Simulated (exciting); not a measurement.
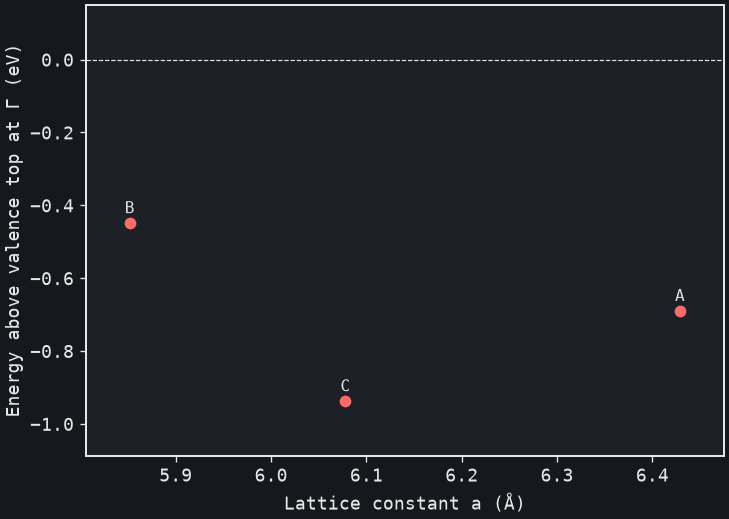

Lowest conduction level at Γ, counted from the valence-band top at Γ, for three zincblende crystals against the lattice constant, each in its database cell. A negative value at Γ means that the s-like level, then filled, lies under the p-like triplet: the bands are inverted and there is no gap. All by exciting with PBE, without spin-orbit coupling, no moments; potentials: all-electron LAPW+lo, shipped species files, valence relativity iora*.

Question: Which letter is which compound? They are HgS, HgTe and HgSe.

Answer: A is HgTe; B is HgS; C is HgSe.

Question: How does the value at Γ change from S to Te?

Answer: HgS −0.45, HgSe −0.94 and HgTe −0.69 eV: it doesn't move in one direction down the group.

| compound | a (Å) | k mesh | Γ (eV) |
| --- | --- | --- | --- |
| HgS | 5.852 | 8×8×8 | −0.45 |
| HgSe | 6.078 | 8×8×8 | −0.94 |
| HgTe | 6.429 | 7×7×7 | −0.69 |

Spin-orbit coupling is left out, which matters for Hg, Te and Se. The usual form of HgS is cinnabar. Whether the bands of zincblende HgS are inverted is disputed; GW and measurements point to a positive gap. The cells aren't all at rest for this functional, so they lie at different pressures.

Run times: 3 timed runs behind this (PBE single point; inputs of 2 atoms) took 77 s to 3.6 min of wall time each, on one thread of various Arm Neoverse and Intel Xeon processors. Launch command: `OMP_NUM_THREADS=1 exciting_smp`. The hosts were shared with other jobs, which can slow a run.
